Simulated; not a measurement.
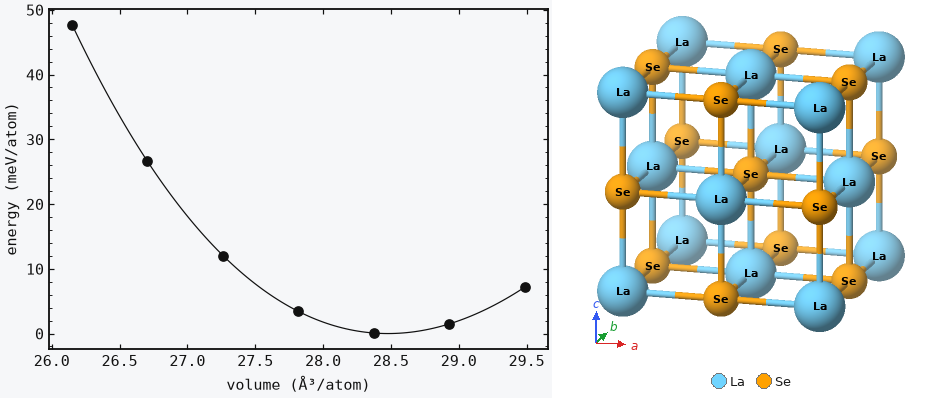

Plotted: energy against volume for LaSe, space group Fm-3m (No. 225). The conventional cell is drawn beside the plot.

Structure:
```
CELL_PARAMETERS angstrom
0.00000 3.03000 3.03000
3.03000 0.00000 3.03000
3.03000 3.03000 0.00000
ATOMIC_POSITIONS crystal
La 0.00000 0.00000 0.00000
Se 0.50000 0.50000 0.50000
```

How it was computed, with an electronic-structure code: plane-wave DFT, no spin polarisation; energies at scaled volumes of the given cell, shape and fractions fixed, counted from the fit's minimum, third-order Birch-Murnaghan fit. Level: PBE.

| setting | value |
| --- | --- |
| k mesh | 8×8×8 |
| occupations | Fermi–Dirac |
| smearing width | 0.05 eV |
| potentials | built-in PAW |
| wave cutoff | 420 eV |
| density cutoff | 1680 eV |

This calculation gives: equilibrium volume 28.48 Å³/atom and bulk modulus 68.6 GPa.

Now La is replaced by Sn on all its sites, which gives SnSe in the same structure. Predict the effect.

The equilibrium volume falls from 28.48 to 27.77 Å³/atom (−2.5 %) and the bulk modulus falls from 68.6 to 48.7 GPa (−29 %).

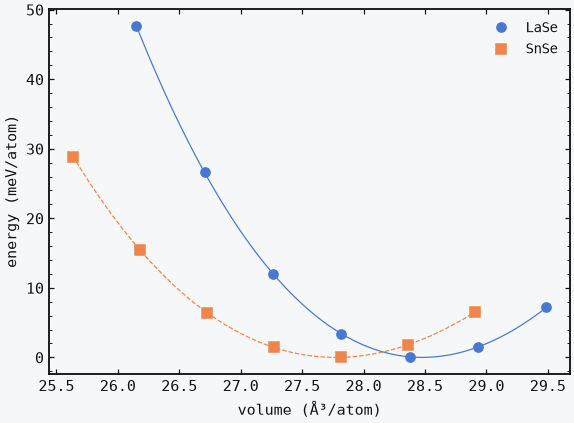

The two results together.

V0 and the bulk modulus come from third-order Birch–Murnaghan fits.

Run times: of two timed runs behind this (PBE equation of state; inputs of 2 atoms), the shorter took 16 s of wall time and the longer 17 s, on one thread of Intel Xeon at 2.3 GHz. The hosts were shared, so the times are rough. The program was a development build.
